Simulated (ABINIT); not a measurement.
Run report: WSi2, single-point calculation

The run: single-point calculation of WSi2 (3 atoms in the cell). Method and program: Kohn-Sham DFT of a periodic cell, LDA, PseudoDojo NC SR LDA v0.4.1 standard, no spin polarisation (ABINIT 10.8.3).

The structure derives from an entry of the Crystallography Open Database.

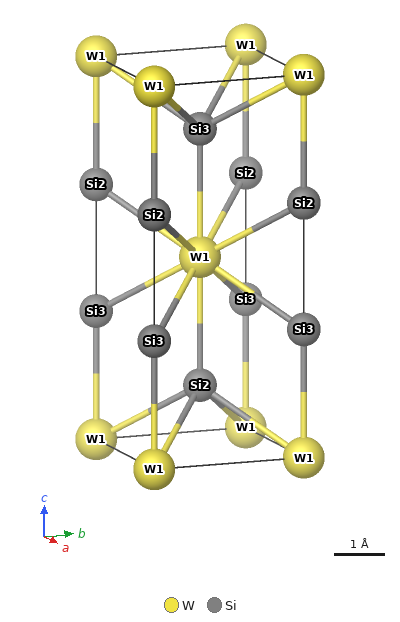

*The structure as given in the input (ball-and-stick view of the cell 2 times as large as that of the calculation, set on its symmetry axes, seen slightly off an axis; atoms are numbered from 1 in the order of the input).*

Input file:
```
# Pseudopotentials
pp_dirpath "./"
pseudos "W.upf, Si.upf"

# Structure
acell 3*1.0 Angstrom
rprim
    -1.6069000000     1.6069000000     3.9149500000
     1.6069000000    -1.6069000000     3.9149500000
     1.6069000000     1.6069000000    -3.9149500000
ntypat 2
znucl 74 14
natom 3
typat 1 2 2
xred
     0.0000000000     0.0000000000     0.0000000000
     0.6653000000     0.6653000000     0.0000000000
     0.3347000000     0.3347000000     0.0000000000

# Plane-wave basis
ecut 30.0

# k points
kptopt 1
ngkpt 9 9 9
nshiftk 1
shiftk 0.0 0.0 0.0

# Exchange and correlation
ixc 7

# Bands and occupations
nband 15
occopt 3
tsmear 0.05 eV

# SCF cycle
nstep 100
tolvrs 1.0e-10

# Output
iomode 3
prtwf 0
prtden 0
prteig 0
prtebands 0
enunit 1
```

Hardware: 1 thread of Arm Neoverse V1, 24 GiB of memory available, shared host.

Launch command:
```bash
abinit run.abi > log 2>&1
```

The program's output:
```
.Version 10.8.3 of ABINIT
 Symmetries : space group I4/m m m (#139); Bravais tI (body-center tetrag.)
================================================================================
 Values of the parameters that define the memory need of the present run
     intxc =       0    ionmov =       0      iscf =       7    lmnmax =       8
     lnmax =       8     mgfft =      45  mpssoang =       4    mqgrid =    3001
     natom =       3  nloc_mem =       1    nspden =       1   nspinor =       1
    nsppol =       1      nsym =      16    n1xccc =    2501    ntypat =       2
    occopt =       3   xclevel =       1
       mpw =        2169          nfft =       91125          nkpt =          75
================================================================================
================================================================================

--------------------------------------------------------------------------------
------------- Echo of variables that govern the present computation ------------
--------------------------------------------------------------------------------
 -outvars: echo values of preprocessed input variables --------
            acell      1.8897261259E+00  1.8897261259E+00  1.8897261259E+00 Bohr
              amu      1.83850000E+02  2.80855000E+01
             ecut      3.00000000E+01 Hartree
           enunit           1
                       outvar_i_n : Printing only first  50 k-points.
              ixc           7
                       outvar_i_n : Printing only first  50 k-points.
         kptrlatt        9    0    0      0    9    0      0    0    9
          kptrlen      5.46588164E+01
            natom           3
            nband          15
            ngfft          45      45      45
             nkpt          75
            nstep         100
             nsym          16
           ntypat           2
                       prtocc : prtvol=0, do not print more k-points.
           occopt           3
           prtden           0
        prtebands           0
           prteig           0
            prtwf           0
            rprim     -1.6069000000E+00  1.6069000000E+00  3.9149500000E+00
                       1.6069000000E+00 -1.6069000000E+00  3.9149500000E+00
                       1.6069000000E+00  1.6069000000E+00 -3.9149500000E+00
          spgroup         139
           tolvrs      1.00000000E-10
           tsmear      1.83746611E-03 Hartree
            typat      1  2  2
                       outvars : Printing only first  50 k-points.
           xangst      0.0000000000E+00  0.0000000000E+00  0.0000000000E+00
                      -3.8735518488E-17 -5.8426343193E-17  5.2092324700E+00
                      -3.4285571006E-17 -1.4594746301E-17  2.6206675300E+00
            xcart      0.0000000000E+00  0.0000000000E+00  0.0000000000E+00
                      -7.3199521287E-17 -1.1040978717E-16  9.8440226945E+00
                      -6.4790339272E-17 -2.7580073386E-17  4.9523438988E+00
             xred      0.0000000000E+00  0.0000000000E+00  0.0000000000E+00
                       6.6530000000E-01  6.6530000000E-01 -3.0232703243E-17
                       3.3470000000E-01  3.3470000000E-01 -1.5209508155E-17
            znucl       74.00000   14.00000

================================================================================

 chkinp: Checking input parameters for consistency.

================================================================================
== DATASET  1 ==================================================================

--- !DatasetInfo
iteration_state: {dtset: 1, }
dimensions: {natom: 3, nkpt: 75, mband: 15, nsppol: 1, nspinor: 1, nspden: 1, mpw: 2169, }
cutoff_energies: {ecut:  30.0, pawecutdg:  -1.0, }
electrons: {nelect:   2.20000000E+01, charge:   0.00000000E+00, occopt:   3.00000000E+00, tsmear:   1.83746611E-03, }
meta: {optdriver: 0, ionmov: 0, optcell: 0, iscf: 7, paral_kgb: 0, }
...

 Exchange-correlation functional for the present dataset will be:
  LDA: Perdew-Wang 92 LSD fit to Ceperley-Alder data - ixc=7
  J.P.Perdew and Y.Wang, PRB 45, 13244 (1992)

 Real(R)+Recip(G) space primitive vectors, cartesian coordinates (Bohr,Bohr^-1):
 R(1)= -3.0366009  3.0366009  7.3981833  G(1)=  0.0000000  0.1646578  0.0675842
 R(2)=  3.0366009 -3.0366009  7.3981833  G(2)=  0.1646578  0.0000000  0.0675842
 R(3)=  3.0366009  3.0366009 -7.3981833  G(3)=  0.1646578  0.1646578  0.0000000
 Unit cell volume ucvol=  2.7287297E+02 bohr^3
 Angles (23,13,12)=  1.38415317E+02  1.38415317E+02  6.02675125E+01 degrees

 getcut: wavevector=  0.0000  0.0000  0.0000  ngfft=  45  45  45
         ecut(hartree)=     30.000   => boxcut(ratio)=   2.08831

--- Pseudopotential description ------------------------------------------------
- pspini: atom type   1  psp file is ./W.upf
12 -1012 3 -1 1380                            pspcod,pspxc,lmax,lloc,mmax
     nproj     2     2     2     2

- pspini: atom type   2  psp file is ./Si.upf
12 -1012 2 -1 1510                            pspcod,pspxc,lmax,lloc,mmax
     nproj     2     2     2     0

   5.41555377E+02                                ecore*ucvol(ha*bohr**3)
--------------------------------------------------------------------------------

================================================================================

--- !BeginCycle
iteration_state: {dtset: 1, }
solver: {iscf: 7, nstep: 100, nline: 4, wfoptalg: 0, }
tolerances: {tolvrs: 1.00E-10, }
...

     iter   Etot(hartree)      deltaE(h)  residm     vres2
 ETOT  1  -84.462111396114    -8.446E+01 7.043E-02 2.556E+01
 ETOT  2  -84.492877531234    -3.077E-02 2.076E-02 4.270E+01
 ETOT  3  -84.497033424926    -4.156E-03 7.780E-03 6.633E-01
 ETOT  4  -84.497100496250    -6.707E-05 4.269E-03 2.831E-03
 ETOT  5  -84.497100873667    -3.774E-07 2.751E-03 1.760E-04
 ETOT  6  -84.497100891880    -1.821E-08 1.294E-03 4.841E-07
 ETOT  7  -84.497100891958    -7.809E-11 1.185E-03 4.711E-08
 ETOT  8  -84.497100891960    -2.146E-12 6.149E-04 5.105E-10
 ETOT  9  -84.497100891958     2.316E-12 3.992E-04 6.903E-12

 At SCF step    9       vres2   =  6.90E-12 < tolvrs=  1.00E-10 =>converged.

 Cartesian components of stress tensor (hartree/bohr^3)
  sigma(1 1)=  2.10771822E-04  sigma(3 2)=  0.00000000E+00
  sigma(2 2)=  2.10771822E-04  sigma(3 1)=  0.00000000E+00
  sigma(3 3)=  2.30310792E-04  sigma(2 1)=  0.00000000E+00

--- !ResultsGS
iteration_state: {dtset: 1, }
comment   : Summary of ground state results
lattice_vectors:
- [ -3.0366009,   3.0366009,   7.3981833, ]
- [  3.0366009,  -3.0366009,   7.3981833, ]
- [  3.0366009,   3.0366009,  -7.3981833, ]
lattice_lengths: [   8.55424,    8.55424,    8.55424, ]
lattice_angles: [138.415, 138.415,  60.268, ] # degrees, (23, 13, 12)
lattice_volume:   2.7287297E+02
convergence: {deltae:  2.316E-12, res2:  6.903E-12, residm:  3.992E-04, diffor: null, }
etotal    :  -8.44971009E+01
entropy   :   0.00000000E+00
fermie    :   5.10534962E-01
cartesian_stress_tensor: # hartree/bohr^3
- [  2.10771822E-04,   0.00000000E+00,   0.00000000E+00, ]
- [  0.00000000E+00,   2.10771822E-04,   0.00000000E+00, ]
- [  0.00000000E+00,   0.00000000E+00,   2.30310792E-04, ]
pressure_GPa:  -6.3927E+00
xred      :
- [  0.0000E+00,   0.0000E+00,   0.0000E+00,  W]
- [  6.6530E-01,   6.6530E-01,  -3.0233E-17, Si]
- [  3.3470E-01,   3.3470E-01,  -1.5210E-17, Si]
cartesian_forces: # hartree/bohr
- [ -1.44560290E-19,   1.44560290E-19,  -8.53032020E-31, ]
- [  1.63635186E-19,  -4.14605972E-19,  -1.72302619E-03, ]
- [ -1.90748966E-20,   2.70045683E-19,   1.72302619E-03, ]
force_length_stats: {min:   2.04439122E-19, max:   1.72302619E-03, mean:   1.14868413E-03, }
...

 Integrated electronic density in atomic spheres:
 ------------------------------------------------
 Atom  Sphere_radius  Integrated_density
    1        2.00000         10.27486931
    2        2.00000          1.81034600
    3        2.00000          1.81034600
================================================================================

 ----iterations are completed or convergence reached----

 Mean square residual over all n,k,spin=   23.371E-07; max=  39.924E-05
 reduced coordinates (array xred) for    3 atoms
       0.000000000000      0.000000000000      0.000000000000
       0.665300000000      0.665300000000     -0.000000000000
       0.334700000000      0.334700000000     -0.000000000000
 rms dE/dt=  1.0408E-02; max dE/dt=  1.2747E-02; dE/dt below (all hartree)
    1       0.000000000000      0.000000000000      0.000000000000
    2       0.012747263603      0.012747263603     -0.012747263603
    3      -0.012747263603     -0.012747263603      0.012747263603

 cartesian coordinates (angstrom) at end:
    1      0.00000000000000     0.00000000000000     0.00000000000000
    2     -0.00000000000000    -0.00000000000000     5.20923247000000
    3     -0.00000000000000    -0.00000000000000     2.62066753000000

 cartesian forces (hartree/bohr) at end:
    1     -0.00000000000000     0.00000000000000    -0.00000000000000
    2      0.00000000000000    -0.00000000000000    -0.00172302619336
    3     -0.00000000000000     0.00000000000000     0.00172302619336
 frms,max,avg= 8.1224234E-04 1.7230262E-03   0.000E+00  0.000E+00  0.000E+00 h/b

 cartesian forces (eV/Angstrom) at end:
    1     -0.00000000000000     0.00000000000000    -0.00000000000000
    2      0.00000000000000    -0.00000000000000    -0.08860156923829
    3     -0.00000000000000     0.00000000000000     0.08860156923829
 frms,max,avg= 4.1767180E-02 8.8601569E-02   0.000E+00  0.000E+00  0.000E+00 e/A
 length scales=  1.889726125908  1.889726125908  1.889726125908 bohr
              =  1.000000000000  1.000000000000  1.000000000000 angstroms
 Fermi (or HOMO) energy (eV) =  13.89236   Average Vxc (eV)= -12.69544
 Eigenvalues (   eV  ) for nkpt=  75  k points:
 kpt#   1, nband= 15, wtk=  0.00137, kpt=  0.0000  0.0000  0.0000 (reduced coord)
 -59.87947  -24.12895  -24.09511  -24.09511   -0.04501    7.15617   10.24913   10.63747
  11.13894   11.13894   14.57100   16.68102   17.01241   17.06547   17.06547
 prteigrs : prtvol=0 or 1, do not print more k-points.

--- !EnergyTerms
iteration_state     : {dtset: 1, }
comment             : Components of total free energy in Hartree
kinetic             :  2.38181562005252E+01
hartree             :  1.38259554177667E+01
xc                  : -1.97660232856267E+01
Ewald energy        : -6.26385810867903E+01
psp_core            :  1.98464281956818E+00
local_psp           : -5.56508175705369E+01
non_local_psp       :  1.39296731342215E+01
internal            : -8.44969943708723E+01
'-kT*entropy'       : -1.06521085683324E-04
total_energy        : -8.44971008919580E+01
total_energy_eV     : -2.29928324903669E+03
band_energy         : -5.18492525687045E+00
...

 Cartesian components of stress tensor (hartree/bohr^3)
  sigma(1 1)=  2.10771822E-04  sigma(3 2)=  0.00000000E+00
  sigma(2 2)=  2.10771822E-04  sigma(3 1)=  0.00000000E+00
  sigma(3 3)=  2.30310792E-04  sigma(2 1)=  0.00000000E+00

-Cartesian components of stress tensor (GPa)         [Pressure= -6.3927E+00 GPa]
- sigma(1 1)=  6.20112108E+00  sigma(3 2)=  0.00000000E+00
- sigma(2 2)=  6.20112108E+00  sigma(3 1)=  0.00000000E+00
- sigma(3 3)=  6.77597744E+00  sigma(2 1)=  0.00000000E+00

== END DATASET(S) ==============================================================
================================================================================

 -outvars: echo values of variables after computation  --------
            acell      1.8897261259E+00  1.8897261259E+00  1.8897261259E+00 Bohr
           etotal     -8.4497100892E+01
            fcart     -1.4456028967E-19  1.4456028966E-19 -8.5303201999E-31
                       1.6363518628E-19 -4.1460597238E-19 -1.7230261934E-03
                      -1.9074896611E-20  2.7004568272E-19  1.7230261934E-03
            rprim     -1.6069000000E+00  1.6069000000E+00  3.9149500000E+00
                       1.6069000000E+00 -1.6069000000E+00  3.9149500000E+00
                       1.6069000000E+00  1.6069000000E+00 -3.9149500000E+00
           strten      2.1077182155E-04  2.1077182155E-04  2.3031079202E-04
                       0.0000000000E+00  0.0000000000E+00  0.0000000000E+00
           xangst      0.0000000000E+00  0.0000000000E+00  0.0000000000E+00
                      -3.8735518488E-17 -5.8426343193E-17  5.2092324700E+00
                      -3.4285571006E-17 -1.4594746301E-17  2.6206675300E+00
             xred      0.0000000000E+00  0.0000000000E+00  0.0000000000E+00
                       6.6530000000E-01  6.6530000000E-01 -3.0232703243E-17
                       3.3470000000E-01  3.3470000000E-01 -1.5209508155E-17
 Calculation completed.
```

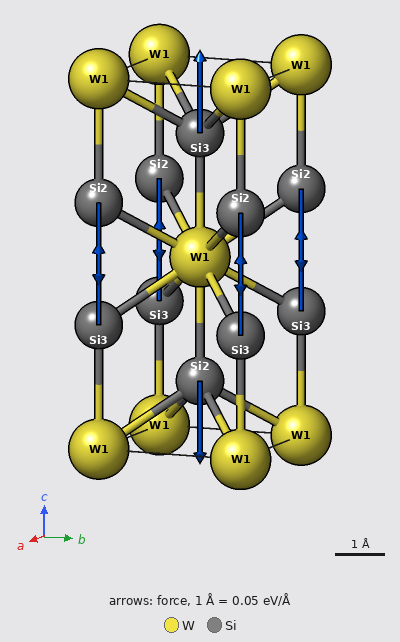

*Forces on the atoms as blue arrows (ball-and-stick view of the cell 2 times as large as that of the calculation, set on its symmetry axes, seen slightly off an axis; atoms are numbered from 1 in the order of the input).*

The largest act on Si2, Si3 (0.09 eV/Å). The geometry is not a stationary point of this energy.

Summary:

```json
{"quantity": "outcome", "value": "converged"}
{"quantity": "space group (tolerance 0.01 Å)", "value": "I4/mmm (139)"}
{"quantity": "electrons treated", "value": "22"}
{"quantity": "free energy", "value": "−2299.2832 eV"}
{"quantity": "Fermi energy", "value": "13.892 eV"}
{"quantity": "gap on the k-point mesh", "value": "none (metallic)"}
{"quantity": "pressure", "value": "−6.39 GPa"}
{"quantity": "largest force (length of the vector)", "value": "0.089 eV/Å"}
{"quantity": "wall time", "value": "2 min"}
{"quantity": "peak memory", "value": "0.11 GiB"}
```

Spin–orbit coupling is left out, which matters for W. The cell is under a tension of 6.4 GPa at this level, so it is not at its volume of zero pressure.
